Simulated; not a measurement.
## Electronic structure of ZnCdSe2 in real space

Input file:

```
crystal:
  lattice:
    - [4.1136299294, 0.0, 0.0]
    - [-2.0568149647, 3.5977661287, 0.0]
    - [0.0, 0.0, 6.8821846878]
  atoms:
    - { symbol: Zn, position: [0.0005493626, 0.0010987252, 0.0004081744] }
    - { symbol: Cd, position: [0.6665325974, 0.3330651948, 0.4928378453] }
    - { symbol: Se, position: [0.6680687694, 0.3361375389, 0.1094417082] }
    - { symbol: Se, position: [-0.0018173962, -0.0036347923, 0.645312272] }
kpoints:
  mp_grid: { grid: [6, 6, 4] }
  band_path:
    path:
      - [0.0, 0.0, 0.0]
      - [0.5, 0.0, 0.0]
      - [0.3333333333, 0.3333333333, 0.0]
      - [0.0, 0.0, 0.5]
      - [0.5, 0.0, 0.5]
      - [0.3333333333, 0.3333333333, 0.5]
    npoints: 1
hamiltonian:
  xc: hse06
scf:
  occupations: { method: fixed }
  n_extra_bands: 5
output:
  forces: true
  stress: true
  eigenvalues: true
  write_density: true
  write_potential: true
  elf: true
  volumetric_format: npy
```

Run with:

```sh
dft run input.yaml --threads 4 --pin off --max-ram 4608MiB --backend cpu --events-out ev --progress --plain --runs-dir out
```

Below, planes, directions and counts refer to the conventional cell (a = 7.20 Å, b = 4.11 Å, c = 6.88 Å, α = 90.00°, β = 90.00°, γ = 90.00°).

Space group Cm; a cell that goes back to a database of computed crystals (as listed there, or changed since), not necessarily the ambient phase; started from the database structure prototype, which need not be the ambient phase; changed on purpose from its base cell (uniaxial x strain -1.0%).

Theory: DFT, HSE06, plane waves, PAW.

Core electrons are frozen (PAW), and the valence fields are smoothed inside the atomic spheres.

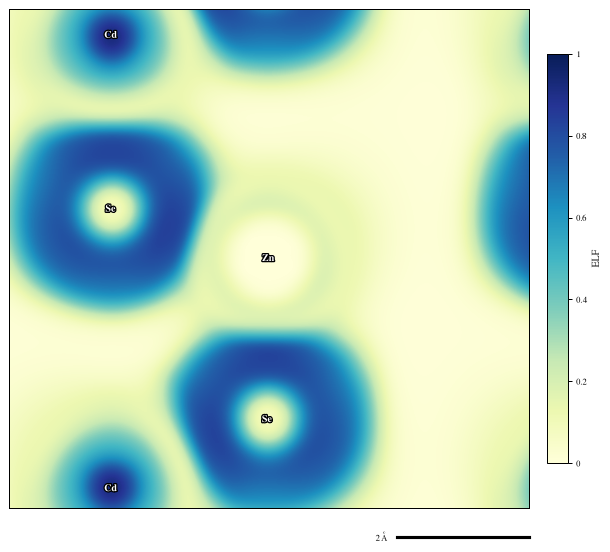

Figure 1. Electron localisation function on the (010) plane of the conventional cell.

Q: What do the fields say about this system?

A:
- The section cuts through Zn, Cd and Se sites.
- Zn–Se (2.44 Å): the ELF is about 0.60 at the midpoint.
- Cd–Se (2.61 Å): the ELF is about 0.40 at the midpoint.
- Zn–Se (2.51 Å): the ELF is about 0.60 at the midpoint.
- The features right at Cd lie inside the PAW spheres, where the map follows smoothed inner orbitals and isn't to be read closely.

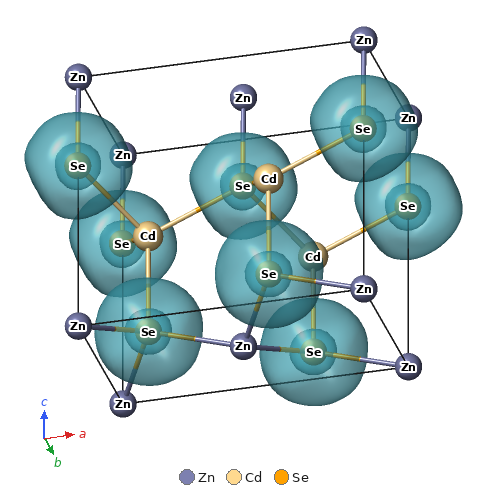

Figure 2. Isosurface of the electron localisation function at 0.65 (cyan), seen at an oblique angle. Core shells and regions of very low density are left out. Sticks mark near contacts.

Q: Describe the localisation domains.

A: The surface consists of four regions wrapped around Se (the valence shell of each), counted in one cell of 8 atoms. Any copies at cell faces, edges or corners count once.

Q: Metal or insulator at this level of theory?

A: It is gapped, with a Kohn–Sham gap of 1.7 eV at the computed k-points, an upper bound to the gap of this method.

The HSE06 single point behind this (4 atoms in its input) took 2.4 min of wall time on 4 threads of Arm Neoverse V2, with a peak memory of 2.6 GiB. The host was shared, so the time is rough. The program was a development build.
